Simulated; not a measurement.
**Run report: PH$_{9}$N$_{2}$O$_{4}$, field-gradient calculation (part 1 of 3)**

PH$_{9}$N$_{2}$O$_{4}$ (P2₁/c, 64 atoms in the cell), computed with DFT, PBE, plane waves, PAW, no spin polarisation.

The structure derives from a Materials Project entry.

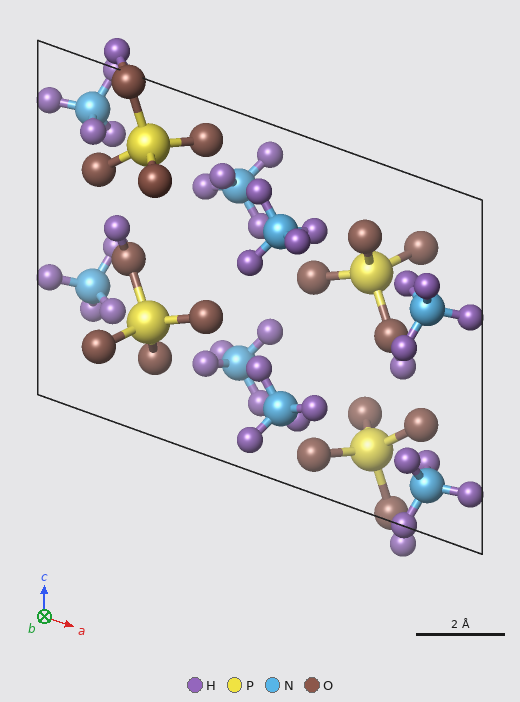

**Figure 1.** The structure (ball-and-stick view of the cell of the calculation, along the b axis).

Key numbers

```json
{"quantity": "outcome", "value": "converged"}
{"quantity": "space group (tolerance 0.01 Å)", "value": "P2₁/c (14)"}
{"quantity": "electrons treated", "value": "192"}
{"quantity": "free energy", "value": "−15771.0066 eV"}
{"quantity": "Fermi energy", "value": "0.558 eV"}
{"quantity": "gap on the k-point mesh", "value": "4.90 eV"}
{"quantity": "pressure", "value": "0.25 GPa"}
{"quantity": "field gradient V_zz (10²¹ V/m²)", "value": "H 2.43, H 2.43, H 2.43, H 2.43, H 2.34, H 2.34, H 2.34, H 2.34 (the first 8 of 64 sites)"}
{"quantity": "largest force (length of the vector)", "value": "0.209 eV/Å"}
{"quantity": "hardware", "value": "1 thread of Arm Neoverse V1, 24 GiB of memory available, shared host"}
{"quantity": "wall time", "value": "6.6 min"}
{"quantity": "peak memory", "value": "2.5 GiB"}
```

Remarks

Settings noted for this run: kpoints.mp_grid.grid = [4, 6, 4], scf.occupations.width = null, scf.occupations.method = "tetrahedron_uncorrected".

Input
```yaml
crystal:
  lattice:
    - [10.8043642026, 0.0, 0.0]
    - [0.0, 6.71585, 0.0]
    - [-2.7400977875, 0.0, 7.6238924401]
  atoms:
    - { symbol: H, position: [0.178312, 0.367869, 0.550057] }
    - { symbol: H, position: [0.821688, 0.867869, 0.949943] }
    - { symbol: H, position: [0.821688, 0.632131, 0.449943] }
    - { symbol: H, position: [0.178312, 0.132131, 0.050057] }
    - { symbol: H, position: [0.522741, 0.665109, 0.912819] }
    - { symbol: H, position: [0.477259, 0.165109, 0.587181] }
    - { symbol: H, position: [0.477259, 0.334891, 0.087181] }
    - { symbol: H, position: [0.522741, 0.834891, 0.412819] }
    - { symbol: H, position: [0.415754, 0.479269, 0.804233] }
    - { symbol: H, position: [0.584246, 0.979269, 0.695767] }
    - { symbol: H, position: [0.584246, 0.520731, 0.195767] }
    - { symbol: H, position: [0.415754, 0.020731, 0.304233] }
    - { symbol: H, position: [0.502138, 0.620451, 0.702214] }
    - { symbol: H, position: [0.497862, 0.120451, 0.797786] }
    - { symbol: H, position: [0.497862, 0.379549, 0.297786] }
    - { symbol: H, position: [0.502138, 0.879549, 0.202214] }
    - { symbol: H, position: [0.377609, 0.7269, 0.757588] }
    - { symbol: H, position: [0.622391, 0.2269, 0.742412] }
    - { symbol: H, position: [0.622391, 0.2731, 0.242412] }
    - { symbol: H, position: [0.377609, 0.7731, 0.257588] }
    - { symbol: H, position: [0.176059, 0.899807, 0.497066] }
    - { symbol: H, position: [0.823941, 0.399807, 0.002934] }
    - { symbol: H, position: [0.823941, 0.100193, 0.502934] }
    - { symbol: H, position: [0.176059, 0.600193, 0.997066] }
    - { symbol: H, position: [0.124651, 0.023015, 0.298588] }
    - { symbol: H, position: [0.875349, 0.523015, 0.201412] }
    - { symbol: H, position: [0.875349, 0.976985, 0.701412] }
    - { symbol: H, position: [0.124651, 0.476985, 0.798588] }
    - { symbol: H, position: [0.168649, 0.777366, 0.311687] }
    - { symbol: H, position: [0.831351, 0.277366, 0.188313] }
    - { symbol: H, position: [0.831351, 0.222634, 0.688313] }
    - { symbol: H, position: [0.168649, 0.722634, 0.811687] }
    - { symbol: H, position: [0.026533, 0.843088, 0.343043] }
    - { symbol: H, position: [0.973467, 0.343088, 0.156957] }
    - { symbol: H, position: [0.973467, 0.156912, 0.656957] }
    - { symbol: H, position: [0.026533, 0.656912, 0.843043] }
    - { symbol: P, position: [0.249122, 0.390954, 0.316957] }
    - { symbol: P, position: [0.750878, 0.890954, 0.183043] }
    - { symbol: P, position: [0.750878, 0.609046, 0.683043] }
    - { symbol: P, position: [0.249122, 0.109046, 0.816957] }
    - { symbol: "N", position: [0.45316, 0.619654, 0.793321] }
    - { symbol: "N", position: [0.54684, 0.119654, 0.706679] }
    - { symbol: "N", position: [0.54684, 0.380346, 0.206679] }
    - { symbol: "N", position: [0.45316, 0.880346, 0.293321] }
    - { symbol: "N", position: [0.123463, 0.887202, 0.361672] }
    - { symbol: "N", position: [0.876537, 0.387202, 0.138328] }
    - { symbol: "N", position: [0.876537, 0.112798, 0.638328] }
    - { symbol: "N", position: [0.123463, 0.612798, 0.861672] }
    - { symbol: O, position: [0.204518, 0.46988, 0.475258] }
    - { symbol: O, position: [0.795482, 0.96988, 0.024742] }
    - { symbol: O, position: [0.795482, 0.53012, 0.524742] }
    - { symbol: O, position: [0.204518, 0.03012, 0.975258] }
    - { symbol: O, position: [0.263782, 0.584366, 0.222292] }
    - { symbol: O, position: [0.736218, 0.084366, 0.277708] }
    - { symbol: O, position: [0.736218, 0.415634, 0.777708] }
    - { symbol: O, position: [0.263782, 0.915634, 0.722292] }
    - { symbol: O, position: [0.378805, 0.272957, 0.389676] }
    - { symbol: O, position: [0.621195, 0.772957, 0.110324] }
    - { symbol: O, position: [0.621195, 0.727043, 0.610324] }
    - { symbol: O, position: [0.378805, 0.227043, 0.889676] }
    - { symbol: O, position: [0.137414, 0.257349, 0.19677] }
    - { symbol: O, position: [0.862586, 0.757349, 0.30323] }
    - { symbol: O, position: [0.862586, 0.742651, 0.80323] }
    - { symbol: O, position: [0.137414, 0.242651, 0.69677] }
kpoints:
  mp_grid: { grid: [4, 6, 4] }
scf:
  occupations: { method: tetrahedron_uncorrected }
hamiltonian:
  xc: pbe
  pseudopotentials: { kind: paw }
output:
  forces: true
  stress: true
  populations: true
  efg:
    quadrupole_moments_barn: { H: 0.00285783, "N": 0.02044, O: -0.02558 }
    contact_densities: true
  write_density: true
  write_potential: true
  elf: true
  volumetric_format: npy
```

Launched with:
```bash
dft run input.yaml --threads 1 --pin off --max-ram 3072MiB --backend cpu --events-out ev --progress --plain --runs-dir out
```

The program's output
```
Engine: dft, aarch64-unknown-linux-gnu
Pseudopotentials: kind: paw
Pseudopotential: H, paw, valence charge 1, recommended cutoff 420 eV (normal), H.paw
Pseudopotential: P, paw, valence charge 5, recommended cutoff 420 eV (normal), P.paw
Pseudopotential: N, paw, valence charge 5, recommended cutoff 420 eV (normal), N.paw
Pseudopotential: O, paw, valence charge 6, recommended cutoff 420 eV (normal), O.paw
Functional definition: PBE
  parameter kappa = 0.804
  parameter beta = 0.06672455060314922
  exchange = pbe_x(kappa = kappa, mu = beta*pi^2/3)
  correlation = pbe_c(beta = beta)
Crystal: 64 atoms, lattice volume = 553.193 Å³
Basis set: ecut = 420 eV, 10825 PW (Γ), exchange–correlation on 150×90×120 points (8 copies of the dense FFT grid, shifted against one another)
Bands: 160, of which v1, the nominal top of the filled ones, is band 96 counted from 1 (95 counted from 0)
Symmetry: 4 space group operations
Space group: P21/c (ITA 14), of the structure as read, at distance tolerance 8.2e-5 Å
k-points: 40 of 96
Non-local potential: H, projectors of the file, l = 0: 2, l = 1: 1
Non-local potential: P, projectors of the file, l = 0: 2, l = 1: 2, l = 2: 2
Non-local potential: N, projectors of the file, l = 0: 2, l = 1: 2, l = 2: 1
Non-local potential: O, projectors of the file, l = 0: 2, l = 1: 2, l = 2: 1
PAW form: soft (Blöchl's): semilocal exchange-correlation on the pseudo side does not see the compensation charge
PAW one-centre angular grid: H, 110 points (default); XC on 64 Gauss nodes
PAW one-centre angular grid: P, 110 points (default); XC on 64 Gauss nodes
PAW one-centre angular grid: N, 110 points (default); XC on 64 Gauss nodes
PAW one-centre angular grid: O, 110 points (default); XC on 64 Gauss nodes
Initial density: superposition of atomic densities (neutral atoms: chi_scale 0, normalization atom), corrected by the library's trained network
Initial wavefunctions: pseudopotential atomic-orbital guess
Functional: x = pbe(κ = 0.804, μ = 0.2195149727645171), c = pbe(β = 0.06672455060314922)
SCF iter   1: F=—  HF=-15771.037658 eV  |F-HF|=—  |Δ(HF+E_count)|=         —  Δρ=2.68e-3  dr2=3.48e-2  ethr=1.77e-3  ⟨swp⟩=6.3  Hψ=31394  notcnv=0  defer=1562
preconditioner: auto → Resta (q_TF=auto, 2.287 Å⁻¹)  ε∞=2.6  [insulator: Δε(μ)=4.867 eV  Ē_g=17.561 eV  n_scr=114 (ndim 8)  ℏωp=21.9 eV  f_vac=0.178  ε∞_Penn≈2.6]
SCF iter   2: F=—  HF=-15771.009060 eV  |F-HF|=—  |Δ(HF+E_count)|=   2.86e-2  Δρ=1.28e-3  dr2=5.99e-3  ethr=1.81e-5  ⟨swp⟩=3.7  Hψ=12488  notcnv=0  defer=2340
SCF iter   3: F=—  HF=-15771.006260 eV  |F-HF|=—  |Δ(HF+E_count)|=   2.80e-3  Δρ=5.61e-4  dr2=1.40e-3  ethr=3.12e-6  ⟨swp⟩=2.0  Hψ=6884  notcnv=0  defer=2340
SCF iter   4: F=—  HF=-15771.006202 eV  |F-HF|=—  |Δ(HF+E_count)|=   5.75e-5  Δρ=1.80e-4  dr2=1.47e-4  ethr=7.28e-7  ⟨swp⟩=3.0  Hψ=7307  notcnv=0  defer=2340
SCF iter   5: F=—  HF=-15771.006234 eV  |F-HF|=—  |Δ(HF+E_count)|=   3.18e-5  Δρ=6.02e-5  dr2=1.70e-5  ethr=7.67e-8  ⟨swp⟩=3.7  Hψ=8234  notcnv=0  defer=2340
SCF iter   6: F=—  HF=-15771.006630 eV  |F-HF|=—  |Δ(HF+E_count)|=   3.96e-4  Δρ=3.01e-5  dr2=4.23e-6  ethr=8.85e-9  ⟨swp⟩=3.1  Hψ=8375  notcnv=0  defer=2340
SCF iter   7: F=—  HF=-15771.006631 eV  |F-HF|=—  |Δ(HF+E_count)|=   1.37e-6  Δρ=1.06e-5  dr2=5.37e-7  ethr=2.20e-9  ⟨swp⟩=3.0  Hψ=7780  notcnv=0  defer=2340
SCF iter   8: F=-15771.006632 eV  HF=-15771.006632 eV  |F-HF|=3.16e-8  |Δ(HF+E_count)|=   1.24e-7  Δρ=3.49e-6  dr2=4.90e-8  ethr=5.21e-11  ⟨swp⟩=17.1  Hψ=54153  notcnv=0
SCF 1 converged in 8 iterations: F = -15771.006632 eV  dr2 = 4.90e-8
  greatest PAW one-centre occupation: 0.867 electrons in one spin orbital (limit 2), on the O atom at site 63 (counted from 0), in its partial waves of l = 0
SCF converged after 8 iterations
Free energy (F): -15771.006632 eV
Harris-Foulkes:  -15771.006632 eV  (|F-HF|=3.16e-8)
Internal energy: -15771.006632 eV  (E = F + TS)
E sigma→0 (E₀):  -15771.006632 eV
Fermi energy:    0.557509 eV
--- Per-component energies (eV) ---
  E_band       = -1320.341788
  E_kinetic    = 4695.675818
  E_local      = -12560.801271  (includes V_loc(G=0)·N_el)
  E_nonlocal   = 1315.335043
  E_hartree    = 4403.583333
  E_xc         = -2236.528874
  E_vxc        = -2784.949123  (∫ρ·V_xc dr)
  E_paw        = -5856.060426  (= ΣΔE_a)
  E_vpaw       = -792.760727  (= ΣTr[D̂ρ^β])
  E_aug_tail   = -0.001850  (compensation charges beyond the density's cutoff)
  E_ewald      = -5532.208406
  E_smearing   = -0.000000  (= −TS)
  E_closure    = 0.000000  (closes the sum)
  Σ components = -15771.006632   (vs F -15771.006632, Δ=0.00e0)
--- Forces (eV/Å), atoms counted from 1 ---
  atom   1  H      0.06327668     0.02217914    -0.02553308
  atom   2  H     -0.06327668     0.02217914     0.02553308
  atom   3  H     -0.06327668    -0.02217914     0.02553308
  atom   4  H      0.06327668    -0.02217914    -0.02553308
  atom   5  H     -0.04651975     0.06593913     0.01082060
  atom   6  H      0.04651975     0.06593913    -0.01082060
  atom   7  H      0.04651975    -0.06593913    -0.01082060
  atom   8  H     -0.04651975    -0.06593913     0.01082060
  atom   9  H     -0.02060057     0.04485779     0.03341739
  atom  10  H      0.02060057     0.04485779    -0.03341739
  atom  11  H      0.02060057    -0.04485779    -0.03341739
  atom  12  H     -0.02060057    -0.04485779     0.03341739
  atom  13  H      0.03225719     0.07958052    -0.00348801
  atom  14  H     -0.03225719     0.07958052     0.00348801
  atom  15  H     -0.03225719    -0.07958052     0.00348801
  atom  16  H      0.03225719    -0.07958052    -0.00348801
  atom  17  H     -0.01062517     0.00174683     0.05640565
  atom  18  H      0.01062517     0.00174683    -0.05640565
  atom  19  H      0.01062517    -0.00174683    -0.05640565
  atom  20  H     -0.01062517    -0.00174683     0.05640565
  atom  21  H     -0.06634505     0.05975632    -0.03867318
  atom  22  H      0.06634505     0.05975632     0.03867318
  atom  23  H      0.06634505    -0.05975632     0.03867318
  atom  24  H     -0.06634505    -0.05975632    -0.03867318
  atom  25  H     -0.00335530    -0.00481878     0.03319227
  atom  26  H      0.00335530    -0.00481878    -0.03319227
  atom  27  H      0.00335530     0.00481878    -0.03319227
  atom  28  H     -0.00335530     0.00481878     0.03319227
  atom  29  H      0.00101192     0.00000683    -0.08180015
  atom  30  H     -0.00101192     0.00000683     0.08180015
  atom  31  H     -0.00101192    -0.00000683     0.08180015
  atom  32  H      0.00101192    -0.00000683    -0.08180015
  atom  33  H     -0.04220051    -0.01213599    -0.02762786
  atom  34  H      0.04220051    -0.01213599     0.02762786
  atom  35  H      0.04220051     0.01213599     0.02762786
  atom  36  H     -0.04220051     0.01213599    -0.02762786
  atom  37  P      0.00338259    -0.02300595    -0.03407558
  atom  38  P     -0.00338259    -0.02300595     0.03407558
  atom  39  P     -0.00338259     0.02300595     0.03407558
  atom  40  P      0.00338259     0.02300595    -0.03407558
  atom  41  N      0.01106037    -0.08138197    -0.01265059
  atom  42  N     -0.01106037    -0.08138197     0.01265059
  atom  43  N     -0.01106037     0.08138197     0.01265059
  atom  44  N      0.01106037     0.08138197    -0.01265059
  atom  45  N      0.06571762    -0.05660810     0.08328991
  atom  46  N     -0.06571762    -0.05660810    -0.08328991
  atom  47  N     -0.06571762     0.05660810    -0.08328991
  atom  48  N      0.06571762     0.05660810     0.08328991
  atom  49  O     -0.11987831    -0.06809856     0.15749474
  atom  50  O      0.11987831    -0.06809856    -0.15749474
  atom  51  O      0.11987831     0.06809856    -0.15749474
  atom  52  O     -0.11987831     0.06809856     0.15749474
  atom  53  O     -0.03849572     0.05355191    -0.03181675
  atom  54  O      0.03849572     0.05355191     0.03181675
  atom  55  O      0.03849572    -0.05355191     0.03181675
  atom  56  O     -0.03849572    -0.05355191    -0.03181675
  atom  57  O      0.08693929    -0.05596214    -0.01945067
  atom  58  O     -0.08693929    -0.05596214     0.01945067
  atom  59  O     -0.08693929     0.05596214     0.01945067
  atom  60  O      0.08693929     0.05596214    -0.01945067
  atom  61  O     -0.02276085    -0.06245551    -0.05500836
  atom  62  O      0.02276085    -0.06245551     0.05500836
  atom  63  O      0.02276085     0.06245551     0.05500836
  atom  64  O     -0.02276085     0.06245551    -0.05500836
  max |Σ_I F_I| component: 3.12e-17 eV/Å
--- Stress (GPa, compression-positive) ---
        0.269124       0.000000      -0.053104
        0.000000       0.029155       0.000000
       -0.053114       0.000000       0.453007
  P = ⅓ Tr σ = 0.2504 GPa (2.504 kbar)
```
